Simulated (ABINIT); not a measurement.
# SnO2 (Cassiterite) (P4_2/mnm) in ABINIT: equation of state

Aim: energy against volume of SnO2 (Cassiterite) in PBE, for its equilibrium volume and stiffness.

Everything below comes from runs of ABINIT 10.8.3 (patched build). Logs are shortened: lines on timing, memory, paths and dates and some standing lists are left out, and cuts for length are marked. The log counts tension as positive stress, the text compression.

## (1) Starting point

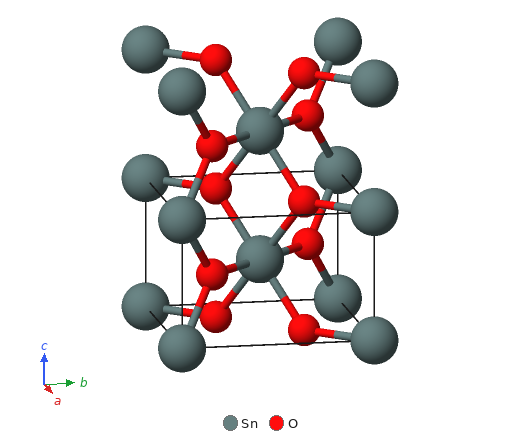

The structure, seen slightly off an axis (tin teal, oxygen red).

## (2) Equation of state, PBE

run.abi reads:

```
# Datasets: one volume each
ndtset 7
getwfk -1
scalecart1 3*0.9795861087
scalecart2 3*0.9864848297
scalecart3 3*0.9932883884
scalecart4 3*1.0000000000
scalecart5 3*1.0066227096
scalecart6 3*1.0131594038
scalecart7 3*1.0196128224

# Pseudopotentials
pp_dirpath "./"
pseudos "Sn.GGA_PBE-JTH.xml, O.GGA_PBE-JTH.xml"

# Structure
acell 4.738 4.738 3.1865 Angstrom
rprim
     1.0000000000     0.0000000000     0.0000000000
     0.0000000000     1.0000000000     0.0000000000
     0.0000000000     0.0000000000     1.0000000000
ntypat 2
znucl 50 8
natom 6
typat 1 1 2 2 2 2
xred
     0.5000000000     0.5000000000     0.5000000000
     0.0000000000     0.0000000000     0.0000000000
     0.8071000000     0.1929000000     0.5000000000
     0.6929000000     0.6929000000     0.0000000000
     0.1929000000     0.8071000000     0.5000000000
     0.3071000000     0.3071000000     0.0000000000

# Plane-wave basis
ecut 23.0
pawecutdg 45.0
pawxcdev 0
pawovlp 30

# k points
kptopt 1
ngkpt 6 6 8
nshiftk 1
shiftk 0.0 0.0 0.0

# Exchange and correlation
ixc 11

# Bands and occupations
nband 32
occopt 3
tsmear 0.00183747

# SCF cycle
nstep 100
tolvrs 1.0e-9

# Output
iomode 3
prtwf 1
prtden 0
prteig 0
prtebands 0
enunit 2
```

Potentials or basis: JTH PAW PBE v2.0.

The run is started by

```
$ abinit run.abi > log 2>&1
```

run.abo:

```text
.Version 10.8.3 of ABINIT
 DATASET    1 : space group P4_2/m n m (#136); Bravais tP (primitive tetrag.)
================================================================================
 Values of the parameters that define the memory need for DATASET  1.
     intxc =       0    ionmov =       0      iscf =      17    lmnmax =      18
     lnmax =       6     mgfft =      40  mpssoang =       3    mqgrid =    3001
     natom =       6  nloc_mem =       2    nspden =       1   nspinor =       1
    nsppol =       1      nsym =      16    n1xccc =       1    ntypat =       2
    occopt =       3   xclevel =       2
       mpw =        2409          nfft =       43200          nkpt =          50
 PAW method is used; the additional fine FFT grid is defined by:
   mgfftf=        54    nfftf =    104976
================================================================================
================================================================================
[... 71 lines left out ...]
 DATASET    7 : space group P4_2/m n m (#136); Bravais tP (primitive tetrag.)
================================================================================
 Values of the parameters that define the memory need for DATASET  7.
     intxc =       0    ionmov =       0      iscf =      17    lmnmax =      18
     lnmax =       6     mgfft =      40  mpssoang =       3    mqgrid =    3001
     natom =       6  nloc_mem =       2    nspden =       1   nspinor =       1
    nsppol =       1      nsym =      16    n1xccc =       1    ntypat =       2
    occopt =       3   xclevel =       2
       mpw =        2732          nfft =       48000          nkpt =          50
 PAW method is used; the additional fine FFT grid is defined by:
   mgfftf=        60    nfftf =    144000
================================================================================
================================================================================

--------------------------------------------------------------------------------
------------- Echo of variables that govern the present computation ------------
--------------------------------------------------------------------------------
 -outvars: echo values of preprocessed input variables --------
            acell      8.9535223846E+00  8.9535223846E+00  6.0216123002E+00 Bohr
              amu      1.18710000E+02  1.59994000E+01
             ecut      2.30000000E+01 Hartree
           enunit           2
           getwfk          -1
              ixc          11
           jdtset        1    2    3    4    5    6    7
         kptrlatt        6    0    0      0    6    0      0    0    8
          kptrlen1     4.71895021E+01
          kptrlen2     4.75218335E+01
          kptrlen3     4.78495806E+01
          kptrlen4     4.81728984E+01
          kptrlen5     4.84919335E+01
          kptrlen6     4.88068250E+01
          kptrlen7     4.91177049E+01
            natom           6
            nband          32
           ndtset           7
            ngfft1         40      40      27
            ngfft2         40      40      27
            ngfft3         40      40      27
            ngfft4         40      40      27
            ngfft5         40      40      30
            ngfft6         40      40      30
            ngfft7         40      40      30
          ngfftdg1         54      54      36
          ngfftdg2         54      54      36
          ngfftdg3         54      54      40
          ngfftdg4         60      60      40
          ngfftdg5         60      60      40
          ngfftdg6         60      60      40
          ngfftdg7         60      60      40
             nkpt          50
            nstep         100
             nsym          16
           ntypat           2
           occopt           3
        pawecutdg      4.50000000E+01 Hartree
          pawovlp      3.0000000000E+01
         pawxcdev           0
           prtden           0
        prtebands           0
           prteig           0
            rprim1     9.7958610870E-01  0.0000000000E+00  0.0000000000E+00
                       0.0000000000E+00  9.7958610870E-01  0.0000000000E+00
                       0.0000000000E+00  0.0000000000E+00  9.7958610870E-01
            rprim2     9.8648482970E-01  0.0000000000E+00  0.0000000000E+00
                       0.0000000000E+00  9.8648482970E-01  0.0000000000E+00
                       0.0000000000E+00  0.0000000000E+00  9.8648482970E-01
            rprim3     9.9328838840E-01  0.0000000000E+00  0.0000000000E+00
                       0.0000000000E+00  9.9328838840E-01  0.0000000000E+00
[... 25 lines left out ...]
                       0.0000000000E+00  0.0000000000E+00  0.0000000000E+00
                       3.7723572509E+00  9.0160787225E-01  1.5717169549E+00
                       3.2385904338E+00  3.2385904338E+00  0.0000000000E+00
                       9.0160787225E-01  3.7723572509E+00  1.5717169549E+00
                       1.4353746893E+00  1.4353746893E+00  0.0000000000E+00
           xangst3     2.3531001921E+00  2.3531001921E+00  1.5825567248E+00
                       0.0000000000E+00  0.0000000000E+00  0.0000000000E+00
                       3.7983743301E+00  9.0782605412E-01  1.5825567248E+00
                       3.2609262462E+00  3.2609262462E+00  0.0000000000E+00
                       9.0782605412E-01  3.7983743301E+00  1.5825567248E+00
[... 52 lines left out ...]
                       6.2449822596E+00  6.2449822596E+00  0.0000000000E+00
                       1.7385727780E+00  7.2742461852E+00  3.0307458449E+00
                       2.7678367036E+00  2.7678367036E+00  0.0000000000E+00
            xcart6     4.5356727005E+00  4.5356727005E+00  3.0504265640E+00
                       0.0000000000E+00  0.0000000000E+00  0.0000000000E+00
                       7.3214828732E+00  1.7498625279E+00  3.0504265640E+00
                       6.2855352284E+00  6.2855352284E+00  0.0000000000E+00
                       1.7498625279E+00  7.3214828732E+00  3.0504265640E+00
                       2.7858101727E+00  2.7858101727E+00  0.0000000000E+00
            xcart7     4.5645631145E+00  4.5645631145E+00  3.0698565564E+00
                       0.0000000000E+00  0.0000000000E+00  0.0000000000E+00
                       7.3681177794E+00  1.7610084496E+00  3.0698565564E+00
                       6.3255715640E+00  6.3255715640E+00  0.0000000000E+00
                       1.7610084496E+00  7.3681177794E+00  3.0698565564E+00
                       2.8035546649E+00  2.8035546649E+00  0.0000000000E+00
             xred      5.0000000000E-01  5.0000000000E-01  5.0000000000E-01
                       0.0000000000E+00  0.0000000000E+00  0.0000000000E+00
                       8.0710000000E-01  1.9290000000E-01  5.0000000000E-01
                       6.9290000000E-01  6.9290000000E-01  0.0000000000E+00
                       1.9290000000E-01  8.0710000000E-01  5.0000000000E-01
                       3.0710000000E-01  3.0710000000E-01  0.0000000000E+00
            znucl       50.00000    8.00000

================================================================================

 chkinp: Checking input parameters for consistency, jdtset=   1.

 chkinp: Checking input parameters for consistency, jdtset=   2.
[... 40 lines left out ...]
 getcut: wavevector=  0.0000  0.0000  0.0000  ngfft=  54  54  36
         ecut(hartree)=     45.000   => boxcut(ratio)=   2.02104

--- Pseudopotential description ------------------------------------------------
- pspini: atom type   1  psp file is ./Sn.GGA_PBE-JTH.xml
 Pseudopotential format is: paw10
 basis_size (lnmax)=  6 (lmn_size= 18), orbitals=   0   0   1   1   2   2
 Spheres core radius: rc_sph= 2.51086398
 Shapefunction is BESSEL type: shapef(r,l)=aa(1,l)*jl(q(1,l)*r)+aa(2,l)*jl(q(2,l)*r)
 Radius for shape functions =  1.40702157
 Compensation charge density is not taken into account in XC energy/potential

- pspini: atom type   2  psp file is ./O.GGA_PBE-JTH.xml
 Pseudopotential format is: paw10
 basis_size (lnmax)=  4 (lmn_size=  8), orbitals=   0   0   1   1
 Spheres core radius: rc_sph= 1.41465230
 Shapefunction is SIN type: shapef(r)=[sin(pi*r/rshp)/(pi*r/rshp)]**2
 Radius for shape functions =  1.20231231
 Compensation charge density is not taken into account in XC energy/potential

   3.63013204E+03                                ecore*ucvol(ha*bohr**3)
--------------------------------------------------------------------------------

================================================================================

--- !BeginCycle
iteration_state: {dtset: 1, }
solver: {iscf: 17, nstep: 100, nline: 4, wfoptalg: 10, }
tolerances: {tolvrs: 1.00E-09, }
...
[... 1562 lines left out ...]
-Cartesian components of stress tensor (GPa)         [Pressure= -1.6809E+00 GPa]
- sigma(1 1)=  1.38064208E+00  sigma(3 2)=  0.00000000E+00
- sigma(2 2)=  1.38064208E+00  sigma(3 1)=  0.00000000E+00
- sigma(3 3)=  2.28152553E+00  sigma(2 1)=  0.00000000E+00

== END DATASET(S) ==============================================================
================================================================================

 -outvars: echo values of variables after computation  --------
            acell      8.9535223846E+00  8.9535223846E+00  6.0216123002E+00 Bohr
           etotal1    -2.0405431703E+02
           etotal2    -2.0406202542E+02
           etotal3    -2.0406786762E+02
           etotal4    -2.0407206406E+02
           etotal5    -2.0407471949E+02
           etotal6    -2.0407602217E+02
           etotal7    -2.0407611384E+02
            fcart1     5.7824115866E-19 -0.0000000000E+00 -0.0000000000E+00
                       5.7824115866E-19 -0.0000000000E+00 -0.0000000000E+00
                      -7.2940161310E-03  7.2940161310E-03 -0.0000000000E+00
                       7.2940161310E-03  7.2940161310E-03 -0.0000000000E+00
                       7.2940161310E-03 -7.2940161310E-03 -0.0000000000E+00
                      -7.2940161310E-03 -7.2940161310E-03 -0.0000000000E+00
            fcart2    -0.0000000000E+00 -0.0000000000E+00 -0.0000000000E+00
                      -0.0000000000E+00 -0.0000000000E+00 -0.0000000000E+00
                      -5.9019520152E-03  5.9019520152E-03 -0.0000000000E+00
                       5.9019520152E-03  5.9019520152E-03 -0.0000000000E+00
[... 94 lines left out ...]
                       3.3047022920E+00  3.3047022920E+00  0.0000000000E+00
                       9.2001309299E-01  3.8493653051E+00  1.6038016321E+00
                       1.4646761061E+00  1.4646761061E+00  0.0000000000E+00
           xangst6     2.4001746276E+00  2.4001746276E+00  1.6142162201E+00
                       0.0000000000E+00  0.0000000000E+00  0.0000000000E+00
                       3.8743618839E+00  9.2598737133E-01  1.6142162201E+00
                       3.3261619989E+00  3.3261619989E+00  0.0000000000E+00
                       9.2598737133E-01  3.8743618839E+00  1.6142162201E+00
                       1.4741872563E+00  1.4741872563E+00  0.0000000000E+00
           xangst7     2.4154627763E+00  2.4154627763E+00  1.6244981293E+00
                       0.0000000000E+00  0.0000000000E+00  0.0000000000E+00
                       3.8990400134E+00  9.3188553908E-01  1.6244981293E+00
                       3.3473483153E+00  3.3473483153E+00  0.0000000000E+00
                       9.3188553908E-01  3.8990400134E+00  1.6244981293E+00
                       1.4835772372E+00  1.4835772372E+00  0.0000000000E+00
             xred      5.0000000000E-01  5.0000000000E-01  5.0000000000E-01
                       0.0000000000E+00  0.0000000000E+00  0.0000000000E+00
                       8.0710000000E-01  1.9290000000E-01  5.0000000000E-01
                       6.9290000000E-01  6.9290000000E-01  0.0000000000E+00
                       1.9290000000E-01  8.0710000000E-01  5.0000000000E-01
                       3.0710000000E-01  3.0710000000E-01  0.0000000000E+00
 Calculation completed.
```

Wall time 18 min (1 thread of Arm Neoverse V1, shared host); peak memory 0.25 GiB.

Results:

- Equilibrium volume: 12.53 Å³/atom
- Bulk modulus at fixed shape and positions: 185 GPa
- Pressure derivative of the bulk modulus: 4.4

Energy against volume, from the lowest point:
```tsv
volume (Å³/atom)	energy (meV/atom)
11.207	98.85
11.445	63.89
11.684	37.40
11.922	18.37
12.161	6.32
12.399	0.42
12.637	0.00
```

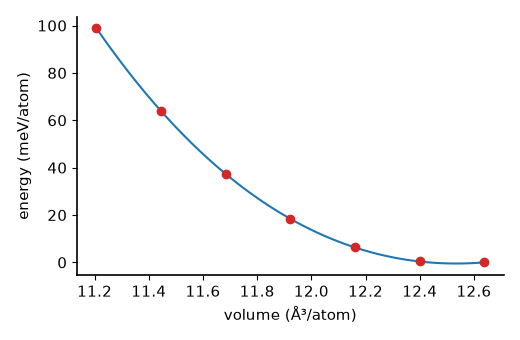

E(V) and its fit.

Caveat: pressures at fixed basis lie under the slope of the energies; the cell was scaled at fixed shape and fractional positions, which overstates the stiffness of a crystal with free parameters, most of all of layers and chains; the atomic spheres overlap.
